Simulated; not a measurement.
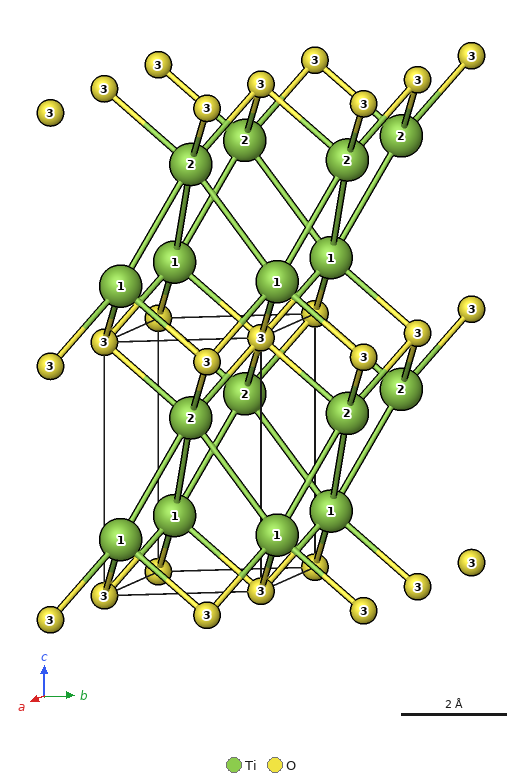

The input geometry (ball-and-stick view of the cell of the calculation, repeated 2 × 2 × 2, seen slightly off an axis; atoms are numbered from 1 in the order of the input). An atom can appear more than once, as a periodic image.

# Run report: Ti₂O, single-point calculation

The run: single-point calculation of Ti₂O (3 atoms in the cell). Method and program: DFT r2SCAN, scalar-relativistic, plane waves, PAW, no spin polarisation.

The structure derives from an entry of the Crystallography Open Database. It belongs to a series of runs on one base structure; here: volume nm: 1.12 V/V0. Figures and captions count atoms from 1; the log counts them from 0 in places.

Input file:
```yaml
crystal:
  lattice:
    - [3.0317914039, 0.0, 0.0]
    - [-1.515895702, 2.6256083748, 0.0]
    - [0.0, 0.0, 4.8944449404]
  atoms:
    - { symbol: Ti, position: [0.6666666667, 0.3333333333, 0.27874] }
    - { symbol: Ti, position: [0.3333333333, 0.6666666667, 0.72126] }
    - { symbol: O, position: [0.0, 0.0, 0.0] }
basis:
  ecutwfc: 500
kpoints:
  mp_grid: { grid: [18, 18, 10] }
hamiltonian:
  xc: r2scan
scf:
  occupations: { method: gaussian, width: 0.1 }
  lower_state_search: "off"
output:
  forces: true
  stress: true
  eigenvalues: true
  write_density: true
  write_potential: true
  elf: true
  volumetric_format: npy
```

Run as:
```bash
dft run input.yaml --threads 1 --pin off --max-ram 2560MiB --backend cpu --events-out ev --progress --plain --runs-dir out
```

The program's output:
```
Engine: dft, x86_64-unknown-linux-gnu
Pseudopotentials: kind: paw
Pseudopotential: Ti, paw, valence charge 12, recommended cutoff 500 eV (meta_gga), Ti.paw
Pseudopotential: O, paw, valence charge 6, recommended cutoff 500 eV (meta_gga), O.paw
Functional definition: r2SCAN
  parameter k0 = 0.174
  parameter k1 = 0.065
  parameter a1 = 4.9479
  exchange = r2scan_x(k0 = k0, k1 = k1, a1 = a1)
  correlation = r2scan_c
Crystal: 3 atoms, lattice volume = 38.961 Å³
Basis set: ecut = 500 eV, 989 PW (Γ), exchange–correlation on 96×96×144 points (64 copies of the dense FFT grid, shifted against one another)
Bands: 19, of which v1, the nominal top of the filled ones, is band 15 counted from 1 (14 counted from 0)
Symmetry: 12 space group operations
Space group: P-3m1 (ITA 164), of the structure as read, at distance tolerance 3.4e-5 Å
k-points: 330 of 3240
Non-local potential: Ti, projectors of the file, l = 0: 3, l = 1: 2, l = 2: 3, l = 3: 1
Non-local potential: O, projectors of the file, l = 0: 2, l = 1: 2, l = 2: 1
PAW form: soft (Blöchl's): semilocal exchange-correlation on the pseudo side does not see the compensation charge
PAW frozen core: Ti, regenerated for the run's functional (the file was generated under x = pbe(κ = 0.804, μ = 0.2195149727645171), c = pbe(β = 0.06672455060314922))
PAW frozen core: O, regenerated for the run's functional (the file was generated under x = pbe(κ = 0.804, μ = 0.2195149727645171), c = pbe(β = 0.06672455060314922))
PAW one-centre angular grid: Ti, 590 points (default); XC on 160 Gauss nodes
PAW one-centre angular grid: O, 302 points (default); XC on 160 Gauss nodes
Initial density: superposition of atomic densities (neutral atoms: chi_scale 0, normalization atom), corrected by the library's trained network
Initial wavefunctions: pseudopotential atomic-orbital guess
Functional: x = r2scan, c = r2scan; τ floored in thin density (d = 2e-4 eV/Å³)
SCF iter   1: F=-5580.448248 eV  HF=-5580.455289 eV  |F-HF|=7.04e-3  |Δ(HF+E_count)|=         —  Δρ=1.99e-2  dr2=1.56e-1  dr2_τ=8.55e-2  ethr=1.77e-3  ⟨swp⟩=4.2  Hψ=24478  notcnv=0
preconditioner: auto → Kerker (q_TF=auto, 2.612 Å⁻¹)  [metal: Δε(μ)=0.016 eV  Ē_g=8.280 eV  σ=0.100 eV  W_gap=0.09  n_scr=10 (ndim 8)  ℏωp=22.2 eV  f_vac=0.000  D(μ)=0.87/eV (n_scr^D=2)]
SCF iter   2: F=-5580.532044 eV  HF=-5580.537823 eV  |F-HF|=5.78e-3  |Δ(HF+E_count)|=   8.25e-2  Δρ=7.33e-3  dr2=2.10e-2  dr2_τ=2.72e-3  ethr=5.21e-4  ⟨swp⟩=2.0  Hψ=13860  notcnv=0
SCF iter   3: F=-5580.536609 eV  HF=-5580.538463 eV  |F-HF|=1.85e-3  |Δ(HF+E_count)|=   6.40e-4  Δρ=3.71e-3  dr2=6.71e-3  dr2_τ=2.84e-4  ethr=6.99e-5  ⟨swp⟩=2.0  Hψ=8556  notcnv=0
SCF iter   4: F=-5580.538493 eV  HF=-5580.538862 eV  |F-HF|=3.69e-4  |Δ(HF+E_count)|=   4.00e-4  Δρ=9.30e-4  dr2=7.50e-4  dr2_τ=1.57e-5  ethr=2.24e-5  ⟨swp⟩=2.1  Hψ=8935  notcnv=0
SCF iter   5: F=-5580.538635 eV  HF=-5580.538802 eV  |F-HF|=1.68e-4  |Δ(HF+E_count)|=   5.99e-5  Δρ=6.59e-4  dr2=2.12e-4  dr2_τ=1.11e-5  ethr=2.50e-6  ⟨swp⟩=2.0  Hψ=9916  notcnv=0
SCF iter   6: F=-5580.538769 eV  HF=-5580.538772 eV  |F-HF|=2.74e-6  |Δ(HF+E_count)|=   3.07e-5  Δρ=1.82e-4  dr2=1.34e-5  dr2_τ=1.43e-6  ethr=7.05e-7  ⟨swp⟩=2.0  Hψ=9242  notcnv=0
SCF iter   7: F=-5580.538772 eV  HF=-5580.538772 eV  |F-HF|=1.64e-7  |Δ(HF+E_count)|=   4.38e-7  Δρ=3.87e-5  dr2=4.75e-7  dr2_τ=2.89e-8  ethr=4.46e-8  ⟨swp⟩=3.0  Hψ=10792  notcnv=0
SCF iter   8: F=-5580.538773 eV  HF=-5580.538772 eV  |F-HF|=1.17e-8  |Δ(HF+E_count)|=   2.84e-7  Δρ=9.67e-6  dr2=3.21e-8  dr2_τ=1.53e-9  ethr=3.33e-10  ⟨swp⟩=8.5  Hψ=39609  notcnv=0
SCF 1 converged in 8 iterations: F = -5580.538773 eV  dr2 = 3.21e-8
  greatest PAW one-centre occupation: 1.001 electrons in one spin orbital (limit 2), on the Ti atom at site 1 (counted from 0), in its partial waves of l = 1
SCF converged after 8 iterations
Free energy (F): -5580.538773 eV
Harris-Foulkes:  -5580.538772 eV  (|F-HF|=1.17e-8)
Internal energy: -5580.534290 eV  (E = F + TS)
E sigma→0 (E₀):  -5580.536531 eV
Entropy (-TS):   -0.004482 eV (-1.494 meV/atom)
Fermi energy:    14.313233 eV
--- Per-component energies (eV) ---
  E_band       = -323.836807
  E_kinetic    = 719.358373
  E_local      = -1808.802724  (includes V_loc(G=0)·N_el)
  E_nonlocal   = 60.970787
  E_hartree    = 723.501974
  E_xc         = -259.852028
  E_vxc        = -371.774613  (∫ρ·V_xc dr)
  E_paw        = -2272.409730  (= ΣΔE_a)
  E_vpaw       = -395.431208  (= ΣTr[D̂ρ^β])
  E_aug_tail   = 0.001302  (compensation charges beyond the density's cutoff)
  E_vtau       = 24.840826  (kinetic-family band-sum trace: ∫τ·v_τ [+ j·A + Jᵃ·Aᵃ] dr)
  E_ewald      = -2742.763389
  E_core_change = -0.538855  (= ΣΔE_core)
  E_smearing   = -0.004482  (= −TS)
  E_closure    = 0.000000  (closes the sum)
  Σ components = -5580.538773   (vs F -5580.538773, Δ=0.00e0)
--- Forces (eV/Å), atoms counted from 1 ---
  atom   1  Ti    -0.00000000     0.00000000    -0.94373298
  atom   2  Ti     0.00000000    -0.00000000     0.94373298
  atom   3  O     -0.00000000     0.00000000     0.00000000
  max |Σ_I F_I| component: 9.25e-18 eV/Å
--- Stress (GPa, compression-positive) ---
      -13.863662      -0.000000      -0.000000
       -0.000000     -13.863662      -0.000000
       -0.000000      -0.000000      -8.642603
  P = ⅓ Tr σ = -12.1233 GPa (-121.233 kbar)
--- Band table (eV; the first three rows and the last of 330) ---
  k-point 0: bands = ["-45.5698", "-45.4509", "-21.0775", "-20.5429", "-20.5429", "-20.4551", "-20.4503", "-20.4503", "-7.6314", "6.8338", "8.5686", "8.5686", "10.0451", "13.6887", "14.6325", "14.6820", "14.6820", "15.0999", "15.0999"]
  k-point 1: bands = ["-45.5683", "-45.4524", "-21.0651", "-20.5421", "-20.5421", "-20.4689", "-20.4511", "-20.4511", "-7.6271", "6.7686", "8.5615", "8.5615", "10.1866", "13.5835", "14.6804", "14.6804", "14.7382", "15.0842", "15.0842"]
  k-point 2: bands = ["-45.5641", "-45.4567", "-21.0295", "-20.5400", "-20.5400", "-20.5079", "-20.4533", "-20.4533", "-7.6158", "6.6142", "8.5431", "8.5431", "10.5651", "13.3464", "14.6156", "14.6156", "14.9630", "15.1856", "15.1856"]
  k-point 329: bands = ["-45.4522", "-45.4522", "-20.9020", "-20.9020", "-20.8198", "-20.7237", "-20.5234", "-20.5234", "-7.1499", "6.9113", "6.9113", "7.5332", "12.6511", "13.1927", "13.1927", "15.5530", "15.5530", "15.8285", "16.7315"]
```

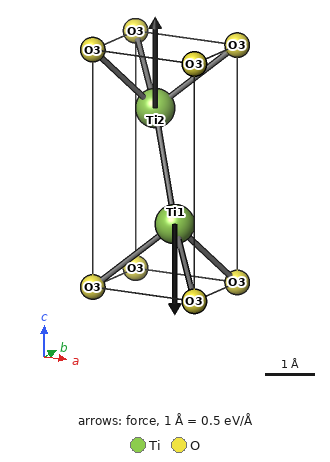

Forces on the atoms as black arrows (ball-and-stick view of the cell of the calculation, seen slightly off an axis; atoms are numbered from 1 in the order of the input). The largest act on Ti1, Ti2 (0.94 eV/Å). The geometry is not a stationary point of this energy.

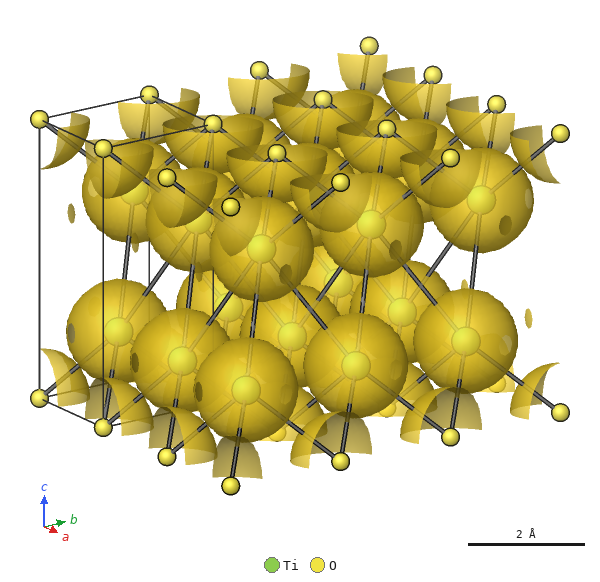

Isosurface of the valence pseudo-density at 0.6 e/Å³ (yellow), seen slightly off an axis. Sticks mark near contacts. The outline is the cell set on symmetry axes. At this value the density breaks into separate islands; it holds about 75 % of the electrons treated as valence (semicore included). It is pinched off along the Ti–O (2.22 Å) and Ti–Ti (2.78 Å) contacts. On the grid the lowest density along these lines, outside the cores, is 0.35 e/Å³ (Ti–O, 2.22 Å) and 0.24 e/Å³ (Ti–Ti, 2.78 Å). In a PAW calculation such maps are meaningful between the atoms, not at the nuclei.

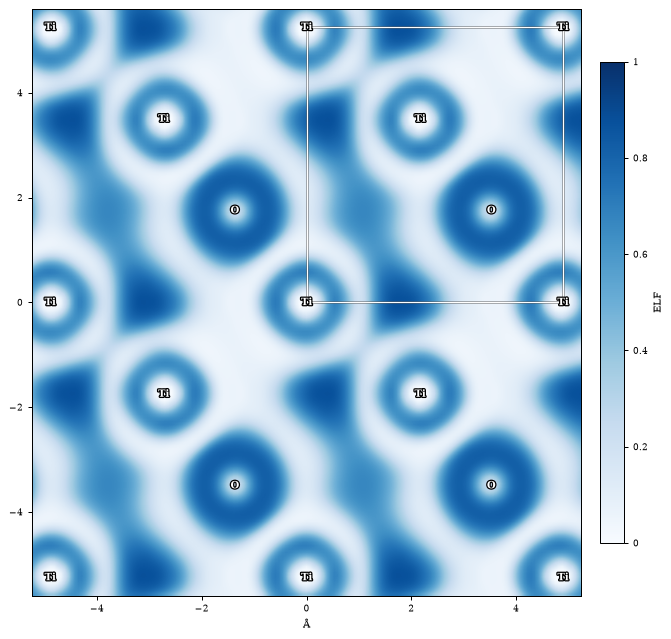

Electron localisation function on the (110) plane of the conventional cell. The section cuts through Ti and O sites. Ti–O (2.22 Å): the ELF is about 0.10 at the midpoint (a polar contact without a shared pair, in a metal). Ti–Ti (2.78 Å): the ELF is about 0.25 at the midpoint (no shared electron pair).  The strong features right at Ti lie inside the PAW spheres (semicore, d or f shells) and say nothing about bonding.

Key numbers:

| quantity | value |
| --- | --- |
| outcome | converged |
| space group (tolerance 0.01 Å) | P-3m1 (164) |
| electrons treated | 30 |
| free energy | −5580.5388 eV |
| Fermi energy | 14.313 eV |
| gap on the k-point mesh | none (metallic) |
| pressure | −12.12 GPa |
| largest force (length of the vector) | 0.944 eV/Å |
| hardware | 1 thread of Intel Xeon @ 2.50GHz (Skylake/Cascade Lake), 189 GiB of memory available, shared host |
| wall time | 73 s |
| peak memory | 0.62 GiB |

The cell is under a tension of 12.1 GPa at this level, so it is not at its volume of zero pressure.
